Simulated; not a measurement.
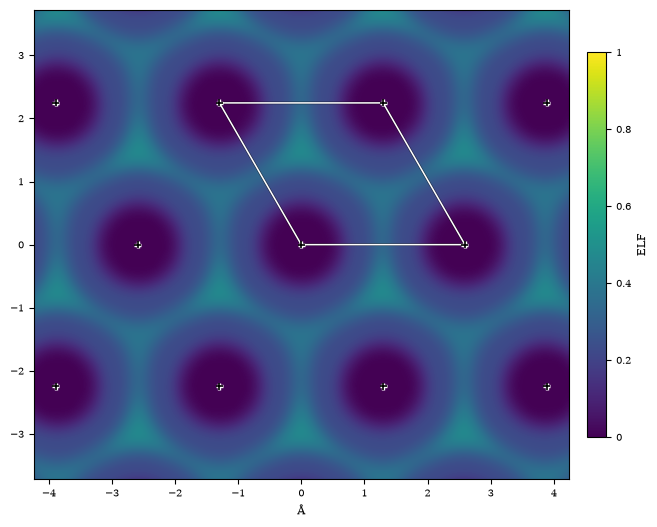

The ELF on a plane through atoms (crosses mark nuclei in the plane).

Method: DFT PBEsol, scalar-relativistic, plane waves, PAW.

Candidates:
A. Ba₄InSn₁₁, a = 11.00 Å, b = 7.16 Å, c = 12.44 Å, α = 90.00°, β = 90.00°, γ = 90.00°. Space group Amm2; a generated structure, not necessarily the stable one; computed without spin polarisation.
B. Pt, a = 3.92 Å, b = 3.92 Å, c = 3.92 Å, α = 90.00°, β = 90.00°, γ = 90.00°. Space group Fm-3m; a generated structure, not necessarily the stable one.
C. Zn, a = 2.59 Å, b = 2.59 Å, c = 4.90 Å, α = 90.00°, β = 90.00°, γ = 120.00°. Space group P6₃/mmc.

**Which system is this?**

Candidate C: Zn on the (001) plane of the conventional cell, which holds Zn. Zn–Zn (2.59 Å): the ELF is about 0.35 at the midpoint.

Run times: 3 timed runs behind this needed 2.5 to 45 s of wall time each, on 1 to 4 threads of various Arm Neoverse and Intel Xeon processors. For example: PBEsol cell relaxation, 45 s on one thread. The hosts were shared, and the program was a development build.
